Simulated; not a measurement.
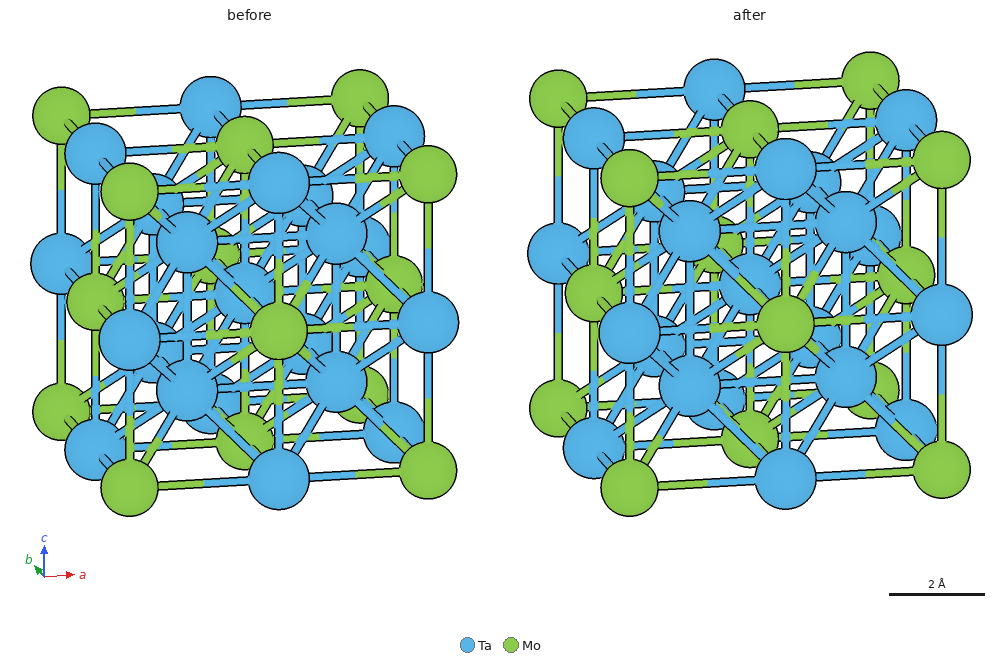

Left: a symmetric starting cell of Ta₃Mo (made from another compound by putting Mo in place of Ru). Right: the same structure after one change, at the same scale. The picture is a ball-and-stick view of the conventional cell (4 times the calculation's cell), seen slightly off an axis. Lengths and directions refer to the drawn axes.

Level of theory: DFT PBEsol, scalar-relativistic, plane waves, PAW. Set-up: plane-wave cutoff 420 eV; k-point mesh 12 × 12 × 12; occupations gaussian; smearing width 0.1 eV; no spin polarisation.

Question: What distinguishes the right structure from the left one?

Answer: All lengths are scaled by +4.6 % (volume +14.3 %), the atoms keeping their fractional coordinates. No relaxation follows. The starting cell wasn't computed here and needn't be at equilibrium, so pressure and forces aren't due to the change alone.

Question: What does the change do?

Answer: The pressure is −23.7 GPa (not all of it need come from the change, since the unchanged cell can be under pressure at this level too). All forces vanish by symmetry. Among the bonded contacts that change: Ta–Ta 3.242 → 3.390 Å, Mo–Ta 3.242 → 3.390 Å, Ta–Ta 2.808 → 2.936 Å, Mo–Ta 2.808 → 2.936 Å. The space group stays Fm-3m (No. 225).

The PBEsol single point behind this (4 atoms in its input) took 9.9 s of wall time on one thread (processor not recorded). The command was `dft run input.yaml --threads 1 --pin off --max-ram 1331MiB --backend cpu --events-out ev --progress --plain --runs-dir out`. The program was a development build.
